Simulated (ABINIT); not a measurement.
# Ta: band-structure run (part 3 of 3)

The same run, continued: Ta (Im-3m, 1 atom in the cell); Kohn-Sham DFT of a periodic cell, TB-mBJ, JTH PAW LDA v2.0, no spin polarisation (ABINIT 10.8.3); cutoff 489.81 eV, 11×11×11 k-mesh, fermi-dirac of 0.05 eV. The structure derives from an entry of the Crystallography Open Database.

Geometry of the input (Å; fractional positions):
```
-1.6513  1.6513  1.6513
1.6513  -1.6513  1.6513
1.6513  1.6513  -1.6513
Ta 0.0000  0.0000  0.0000
```

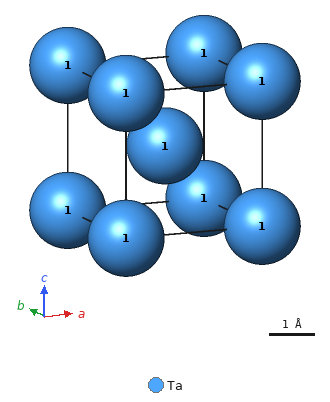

*The structure (spheres-only view of the cell 2 times as large as that of the calculation, set on its symmetry axes, seen slightly off an axis; atoms are numbered from 1 in the order of the input).*

### Output, continued
```
  7.44E-13  3.90E-13  5.20E-13  9.54E-13  3.28E-13  3.96E-13  8.23E-04
 -2.4072E+00 -1.1948E+00 -1.1698E+00 -1.1698E+00 -8.4238E-02  5.1400E-03
  5.1400E-03  2.0895E-01  2.0895E-01  2.9406E-01  5.9264E-01  6.2863E-01
  6.2863E-01  7.3990E-01  1.0542E+00
 Non-SCF case, kpt   26 (  0.17857  0.17857  0.17857), residuals and eigenvalues=
  6.33E-13  7.83E-13  3.01E-13  4.10E-13  5.56E-14  1.11E-13  8.39E-14  7.64E-13
  2.99E-13  6.84E-13  7.40E-14  7.14E-13  8.13E-13  7.15E-12  2.97E-06
 -2.4064E+00 -1.1971E+00 -1.1743E+00 -1.1743E+00 -2.9760E-02 -4.5533E-03
 -4.5533E-03  2.2357E-01  2.2357E-01  3.8562E-01  4.5451E-01  5.8584E-01
  5.8584E-01  8.0941E-01  1.0287E+00
 Non-SCF case, kpt   27 (  0.21429  0.21429  0.21429), residuals and eigenvalues=
  7.44E-13  3.77E-13  7.99E-13  5.79E-13  4.27E-13  1.34E-13  2.54E-13  1.17E-13
  3.82E-13  2.13E-13  7.04E-13  1.62E-13  3.35E-13  2.51E-08  1.00E-04
 -2.4060E+00 -1.1930E+00 -1.1794E+00 -1.1794E+00 -2.9477E-03 -2.9477E-03
  7.4342E-03  2.3379E-01  2.3379E-01  3.5614E-01  4.6356E-01  5.5198E-01
  5.5198E-01  8.9431E-01  1.0458E+00
 Non-SCF case, kpt   28 (  0.25000  0.25000  0.25000), residuals and eigenvalues=
  8.37E-13  4.56E-13  5.64E-13  8.03E-13  4.31E-14  1.35E-13  6.48E-14  7.48E-13
  3.58E-13  9.05E-14  2.42E-13  2.99E-13  7.03E-13  1.98E-07  1.12E-06
 -2.4060E+00 -1.1845E+00 -1.1845E+00 -1.1845E+00  5.9922E-03  5.9922E-03
  5.9922E-03  2.3746E-01  2.3746E-01  3.2371E-01  5.2267E-01  5.2267E-01
  5.2267E-01  9.9455E-01  9.9455E-01
 Non-SCF case, kpt   29 (  0.28571  0.14286  0.28571), residuals and eigenvalues=
  3.42E-13  8.77E-13  3.00E-13  3.34E-13  3.70E-13  8.48E-14  3.44E-14  3.11E-13
  2.69E-13  5.03E-13  1.31E-13  1.39E-13  2.63E-13  2.39E-09  8.43E-08
 -2.4060E+00 -1.1889E+00 -1.1889E+00 -1.1750E+00 -2.1850E-02  1.5369E-02
  1.5369E-02  2.3322E-01  2.3322E-01  3.4205E-01  4.9929E-01  4.9929E-01
  5.8247E-01  9.3527E-01  9.3527E-01
 Non-SCF case, kpt   30 (  0.32143  0.03571  0.32143), residuals and eigenvalues=
  9.46E-13  2.45E-13  2.54E-13  4.05E-13  3.39E-13  8.00E-14  9.07E-14  2.24E-13
  7.09E-13  5.87E-14  3.46E-13  5.64E-13  2.33E-13  5.05E-12  3.14E-11
 -2.4058E+00 -1.1920E+00 -1.1920E+00 -1.1689E+00 -3.8629E-02  1.6444E-02
  1.6444E-02  2.2169E-01  2.2169E-01  3.7134E-01  4.9097E-01  4.9097E-01
  6.6296E-01  8.7475E-01  8.7475E-01
 Non-SCF case, kpt   31 (  0.35714 -0.07143  0.35714), residuals and eigenvalues=
  4.16E-13  6.88E-13  4.25E-13  2.63E-13  5.46E-14  5.26E-13  6.17E-13  1.37E-13
  6.79E-13  8.16E-14  4.82E-13  7.54E-13  4.10E-13  4.17E-12  5.42E-12
 -2.4054E+00 -1.1937E+00 -1.1937E+00 -1.1687E+00 -2.3826E-02  1.7250E-03
  1.7250E-03  2.1372E-01  2.1372E-01  3.9563E-01  4.9332E-01  4.9332E-01
  7.6394E-01  8.3079E-01  8.3079E-01
 Non-SCF case, kpt   32 (  0.39286 -0.17857  0.39286), residuals and eigenvalues=
  1.49E-13  2.04E-13  2.79E-13  9.12E-13  6.14E-13  9.39E-13  2.87E-13  2.19E-13
  2.34E-13  6.19E-13  2.20E-13  6.37E-13  9.08E-13  1.01E-11  9.85E-13
 -2.4047E+00 -1.1941E+00 -1.1941E+00 -1.1744E+00 -2.7125E-02 -2.7125E-02
  2.7753E-02  2.2102E-01  2.2102E-01  4.1458E-01  4.8349E-01  4.8349E-01
  8.2067E-01  8.2067E-01  8.4485E-01
 Non-SCF case, kpt   33 (  0.42857 -0.28571  0.42857), residuals and eigenvalues=
  2.59E-13  1.02E-13  8.22E-13  2.16E-13  2.21E-13  1.08E-13  8.07E-13  9.37E-14
  1.66E-13  3.86E-13  3.25E-13  3.52E-13  7.46E-13  4.66E-11  2.29E-10
 -2.4039E+00 -1.1937E+00 -1.1937E+00 -1.1828E+00 -5.8493E-02 -5.8493E-02
  1.1240E-01  2.4403E-01  2.4403E-01  4.2592E-01  4.4976E-01  4.4976E-01
  7.9245E-01  8.4411E-01  8.4411E-01
 Non-SCF case, kpt   34 (  0.46429 -0.39286  0.46429), residuals and eigenvalues=
  2.58E-13  7.42E-13  4.26E-13  7.16E-13  2.81E-13  9.56E-13  2.13E-13  1.38E-13
  3.15E-13  8.63E-13  3.43E-13  7.15E-13  4.41E-13  3.14E-10  1.47E-06
 -2.4033E+00 -1.1931E+00 -1.1931E+00 -1.1900E+00 -8.1346E-02 -8.1346E-02
  2.1855E-01  2.7647E-01  2.7647E-01  4.0490E-01  4.0490E-01  4.1553E-01
  6.8209E-01  8.7628E-01  8.7628E-01
 Non-SCF case, kpt   35 (  0.50000 -0.50000  0.50000), residuals and eigenvalues=
  3.28E-13  6.32E-13  6.47E-13  2.73E-13  4.76E-14  6.12E-13  4.58E-13  4.67E-13
  1.00E-13  5.22E-13  1.73E-13  9.52E-14  4.36E-13  8.34E-08  5.53E-07
 -2.4030E+00 -1.1928E+00 -1.1928E+00 -1.1928E+00 -8.9592E-02 -8.9592E-02
  2.9835E-01  2.9835E-01  2.9835E-01  3.7785E-01  3.7785E-01  3.7785E-01
  6.3226E-01  8.9067E-01  8.9067E-01

Result for kinetic energy density :

--------------------------------------------------------------------------------
 Total kinetic energy density [Ha/Bohr^3]
)     Maximum=    1.7225E-01  at reduced coord.    0.8667    0.8667    0.9667
)     Minimum=    9.6953E-03  at reduced coord.    0.7333    0.5000    0.2333
   Integrated=    6.0422E+00
--------------------------------------------------------------------------------

--- !ResultsGS
iteration_state: {dtset: 2, }
comment   : Summary of ground state results
lattice_vectors:
- [ -3.1204670,   3.1204670,   3.1204670, ]
- [  3.1204670,  -3.1204670,   3.1204670, ]
- [  3.1204670,   3.1204670,  -3.1204670, ]
lattice_lengths: [   5.40481,    5.40481,    5.40481, ]
lattice_angles: [109.471, 109.471, 109.471, ] # degrees, (23, 13, 12)
lattice_volume:   1.2153987E+02
convergence: {deltae:  0.000E+00, res2:  0.000E+00, residm:  9.755E-13, diffor:  0.000E+00, }
etotal    :  -4.89733892E+01
entropy   :   0.00000000E+00
fermie    :   5.14767161E-02
cartesian_stress_tensor: null
pressure_GPa: null
xred      :
- [  0.0000E+00,   0.0000E+00,   0.0000E+00, Ta]
cartesian_forces: null
force_length_stats: {min: null, max: null, mean: null, }
...

 Integrated electronic density in atomic spheres:
 ------------------------------------------------
 Atom  Sphere_radius  Integrated_density
    1        2.41973         10.66904617

================================================================================

 ----iterations are completed or convergence reached----

 Mean square residual over all n,k,spin=   41.676E-14; max=  97.550E-14
 reduced coordinates (array xred) for    1 atoms
       0.000000000000      0.000000000000      0.000000000000

 cartesian coordinates (angstrom) at end:
    1      0.00000000000000     0.00000000000000     0.00000000000000
 length scales=  5.404807313149  5.404807313149  5.404807313149 bohr
              =  2.860100857500  2.860100857500  2.860100857500 angstroms
 Eigenvalues (   eV  ) for nkpt=  35  k points:
 kpt#   1, nband= 15, wtk=  1.00000, kpt=  0.0000  0.0000  0.0000 (reduced coord)
 -65.59594  -31.63454  -31.63454  -31.63454   -6.41067    2.13250    2.13250    2.13250
   5.38862    5.38862   16.76952   16.76952   16.76952   27.34835   27.34835
 kpt#   2, nband= 15, wtk=  1.00000, kpt=  0.0625 -0.0625  0.0625 (reduced coord)
 -65.58752  -31.70135  -31.66479  -31.66479   -6.06558    2.08530    2.08530    2.29716
   4.82373    5.58511   17.36699   17.37083   17.37083   24.20928   27.85700
 kpt#   3, nband= 15, wtk=  1.00000, kpt=  0.1250 -0.1250  0.1250 (reduced coord)
 -65.56171  -31.87342  -31.75095  -31.75095   -5.09674    2.03959    2.03959    2.78567
   3.48792    6.08643   18.73519   19.01720   19.01720   20.13901   28.26033
 kpt#   4, nband= 15, wtk=  1.00000, kpt=  0.1875 -0.1875  0.1875 (reduced coord)
 -65.52596  -32.08621  -31.88195  -31.88195   -3.70369    1.92495    2.17929    2.17929
   3.56770    6.54685   17.16013   20.23152   21.07040   21.07040   26.18614
 kpt#   5, nband= 15, wtk=  1.00000, kpt=  0.2500 -0.2500  0.2500 (reduced coord)
 -65.48560  -32.27275  -32.03867  -32.03867   -2.25895    0.45284    2.66231    2.66231
   4.58905    6.46599   16.23488   20.78146   20.78146   21.55736   26.62527
 kpt#   6, nband= 15, wtk=  1.00000, kpt=  0.3125 -0.3125  0.3125 (reduced coord)
 -65.44665  -32.39381  -32.19733  -32.19733   -1.41516   -0.77647    3.57362    3.57362
   5.75383    6.37203   17.29177   18.00343   18.00343   22.65535   27.67359
 kpt#   7, nband= 15, wtk=  1.00000, kpt=  0.3750 -0.3750  0.3750 (reduced coord)
 -65.41585  -32.44738  -32.33327  -32.33327   -1.68962   -1.60177    4.93327    4.93327
   6.89943    7.40247   14.94120   14.94120   18.84776   23.50194   24.34411
 kpt#   8, nband= 15, wtk=  1.00000, kpt=  0.4375 -0.4375  0.4375 (reduced coord)
 -65.39642  -32.45809  -32.42482  -32.42482   -2.24929   -2.17653    6.68520    6.68520
   7.77966    9.20268   12.09180   12.09180   18.31533   23.73509   24.04727
 kpt#   9, nband= 15, wtk=  1.00000, kpt=  0.5000 -0.5000  0.5000 (reduced coord)
 -65.39010  -32.45715  -32.45715  -32.45715   -2.43793   -2.43793    8.11841    8.11841
   8.11841   10.28170   10.28170   10.28170   17.20465   24.23636   24.23638
 kpt#  10, nband= 15, wtk=  1.00000, kpt=  0.4167 -0.4167  0.5000 (reduced coord)
 -65.39536  -32.48194  -32.42854  -32.40541   -2.25720   -2.21224    6.55330    6.59633
   8.17785   10.24606   11.06949   11.81196   18.38866   23.80024   23.97785
 kpt#  11, nband= 15, wtk=  1.00000, kpt=  0.3333 -0.3333  0.5000 (reduced coord)
 -65.41160  -32.54944  -32.35000  -32.26272   -1.81718   -1.55428    4.40806    4.45816
   8.34170   10.05059   11.78239   13.86606   20.49658   22.94251   23.82630
 kpt#  12, nband= 15, wtk=  1.00000, kpt=  0.2500 -0.2500  0.5000 (reduced coord)
 -65.43343  -32.64032  -32.24081  -32.06237   -1.55609   -0.51518    2.52129    3.17811
   8.57262    9.48589   12.27866   15.67888   19.59962   22.45217   26.50073
 kpt#  13, nband= 15, wtk=  1.00000, kpt=  0.1667 -0.1667  0.5000 (reduced coord)
 -65.45539  -32.72971  -32.12933  -31.85568   -2.01316    0.80933    1.07168    3.45734
   8.43199    8.81291   12.67960   17.10694   17.17248   22.78471   28.88559
 kpt#  14, nband= 15, wtk=  1.00000, kpt=  0.0833 -0.0833  0.5000 (reduced coord)
 -65.47162  -32.79417  -32.04621  -31.70015   -2.67813    0.16114    2.22225    4.60877
   7.09619    8.99619   12.96811   14.69391   18.25029   23.81482   27.87442
 kpt#  15, nband= 15, wtk=  1.00000, kpt=  0.0000  0.0000  0.5000 (reduced coord)
 -65.47740  -32.81762  -32.01547  -31.64207   -2.95079   -0.14902    3.03343    5.29032
   6.29153    9.06454   13.10504   13.56806   18.66845   24.55032   27.41649
 kpt#  16, nband= 15, wtk=  1.00000, kpt=  0.0000  0.0000  0.4167 (reduced coord)
 -65.48540  -32.74400  -31.99076  -31.64147   -2.96789   -0.02700    2.34741    5.35670
   6.14839    8.22129   13.91544   14.05871   19.82462   25.21074   26.15443
 kpt#  17, nband= 15, wtk=  1.00000, kpt=  0.0000  0.0000  0.3333 (reduced coord)
 -65.50737  -32.53912  -31.92280  -31.64004   -3.25302    0.32214    1.41933    5.15976
   5.84724    6.48004   15.33008   15.93079   22.46037   23.61971   25.14739
 kpt#  18, nband= 15, wtk=  1.00000, kpt=  0.0000  0.0000  0.2500 (reduced coord)
 -65.53687  -32.24988  -31.82833  -31.63811   -4.13805    0.84594    1.31724    4.72544
   4.81060    5.58214   16.82809   18.23025   21.00581   23.16886   24.63951
 kpt#  19, nband= 15, wtk=  1.00000, kpt=  0.0000  0.0000  0.1667 (reduced coord)
 -65.56643  -31.94875  -31.73237  -31.63628   -5.26136    1.43960    1.76159    3.32510
   4.71887    5.43677   17.44134   18.80031   18.89410   23.20655   24.45949
 kpt#  20, nband= 15, wtk=  1.00000, kpt=  0.0000  0.0000  0.0833 (reduced coord)
 -65.58835  -31.72028  -31.66099  -31.63503   -6.10480    1.93484    2.06820    2.43554
   5.09123    5.39205   17.03151   17.30515   17.52801   25.31591   26.37268
 kpt#  21, nband= 15, wtk=  1.00000, kpt=  0.0000  0.0000  0.0000 (reduced coord)
 -65.59594  -31.63454  -31.63454  -31.63454   -6.41067    2.13250    2.13250    2.13250
   5.38862    5.38862   16.76952   16.76952   16.76952   27.34835   27.34835
 kpt#  22, nband= 15, wtk=  1.00000, kpt=  0.0357  0.0357  0.0357 (reduced coord)
 -65.58762  -31.73703  -31.64509  -31.64509   -6.07453    1.95516    1.95516    2.52658
   5.23589    5.23589   16.97986   17.50501   17.50501   25.84310   25.84310
 kpt#  23, nband= 15, wtk=  1.00000, kpt=  0.0714  0.0714  0.0714 (reduced coord)
 -65.56437  -31.99489  -31.67875  -31.67875   -5.14669    1.41596    1.41596    3.70265
   5.11381    5.11381   17.61081   18.73557   18.73557   24.61901   24.73693
 kpt#  24, nband= 15, wtk=  1.00000, kpt=  0.1071  0.1071  0.1071 (reduced coord)
 -65.53314  -32.29271  -31.74017  -31.74017   -3.81636    0.70757    0.70757    5.30152
   5.30152    5.59776   18.37684   18.37684   18.66224   20.37145   26.54951
 kpt#  25, nband= 15, wtk=  1.00000, kpt=  0.1429  0.1429  0.1429 (reduced coord)
 -65.50393  -32.51129  -31.83310  -31.83310   -2.29224    0.13987    0.13987    5.68584
   5.68584    8.00166   16.12647   17.10596   17.10596   20.13384   28.68569
 kpt#  26, nband= 15, wtk=  1.00000, kpt=  0.1786  0.1786  0.1786 (reduced coord)
 -65.48226  -32.57348  -31.95420  -31.95420   -0.80982   -0.12390   -0.12390    6.08369
   6.08369   10.49312   12.36773   15.94161   15.94161   22.02517   27.99106
 kpt#  27, nband= 15, wtk=  1.00000, kpt=  0.2143  0.2143  0.2143 (reduced coord)
 -65.47176  -32.46407  -32.09297  -32.09297   -0.08021   -0.08021    0.20229    6.36167
   6.36167    9.69111   12.61407   15.02023   15.02023   24.33538   28.45749
 kpt#  28, nband= 15, wtk=  1.00000, kpt=  0.2500  0.2500  0.2500 (reduced coord)
 -65.46989  -32.23170  -32.23170  -32.23170    0.16306    0.16306    0.16306    6.46168
   6.46168    8.80862   14.22250   14.22250   14.22250   27.06306   27.06307
 kpt#  29, nband= 15, wtk=  1.00000, kpt=  0.2857  0.1429  0.2857 (reduced coord)
 -65.46939  -32.35121  -32.35121  -31.97409   -0.59457    0.41822    0.41822    6.34618
   6.34618    9.30775   13.58648   13.58648   15.84971   25.45006   25.45006
 kpt#  30, nband= 15, wtk=  1.00000, kpt=  0.3214  0.0357  0.3214 (reduced coord)
 -65.46555  -32.43711  -32.43711  -31.80608   -1.05116    0.44746    0.44746    6.03243
   6.03243   10.10468   13.35993   13.35993   18.03995   23.80326   23.80326
 kpt#  31, nband= 15, wtk=  1.00000, kpt=  0.3571 -0.0714  0.3571 (reduced coord)
 -65.45350  -32.48306  -32.48306  -31.80285   -0.64834    0.04694    0.04694    5.81553
   5.81553   10.76565   13.42381   13.42381   20.78780   22.60702   22.60702
 kpt#  32, nband= 15, wtk=  1.00000, kpt=  0.3929 -0.1786  0.3929 (reduced coord)
 -65.43454  -32.49360  -32.49360  -31.95755   -0.73810   -0.73810    0.75520    6.01433
   6.01433   11.28126   13.15631   13.15631   22.33155   22.33155   22.98948
 kpt#  33, nband= 15, wtk=  1.00000, kpt=  0.4286 -0.2857  0.4286 (reduced coord)
 -65.41297  -32.48169  -32.48169  -32.18693   -1.59167   -1.59167    3.05862    6.64039
   6.64039   11.58981   12.23864   12.23864   21.56356   22.96929   22.96929
 kpt#  34, nband= 15, wtk=  1.00000, kpt=  0.4643 -0.3929  0.4643 (reduced coord)
 -65.39610  -32.46467  -32.46467  -32.38170   -2.21353   -2.21353    5.94713    7.52301
   7.52301   11.01793   11.01793   11.30713   18.56060   23.84467   23.84468
 kpt#  35, nband= 15, wtk=  1.00000, kpt=  0.5000 -0.5000  0.5000 (reduced coord)
 -65.39010  -32.45715  -32.45715  -32.45715   -2.43793   -2.43793    8.11841    8.11841
   8.11841   10.28170   10.28170   10.28170   17.20465   24.23636   24.23638

== END DATASET(S) ==============================================================
================================================================================

 -outvars: echo values of variables after computation  --------
            acell      5.4048073131E+00  5.4048073131E+00  5.4048073131E+00 Bohr
           etotal1    -4.8973389225E+01
            fcart1     9.9999999999E+99  9.9999999999E+99  9.9999999999E+99
            rprim     -5.7735026920E-01  5.7735026920E-01  5.7735026920E-01
                       5.7735026920E-01 -5.7735026920E-01  5.7735026920E-01
                       5.7735026920E-01  5.7735026920E-01 -5.7735026920E-01
           strten1     9.9999999999E+99  9.9999999999E+99  9.9999999999E+99
                       9.9999999999E+99  9.9999999999E+99  9.9999999999E+99
 Calculation completed.
```

Launch command: `abinit run.abi > log 2>&1`.
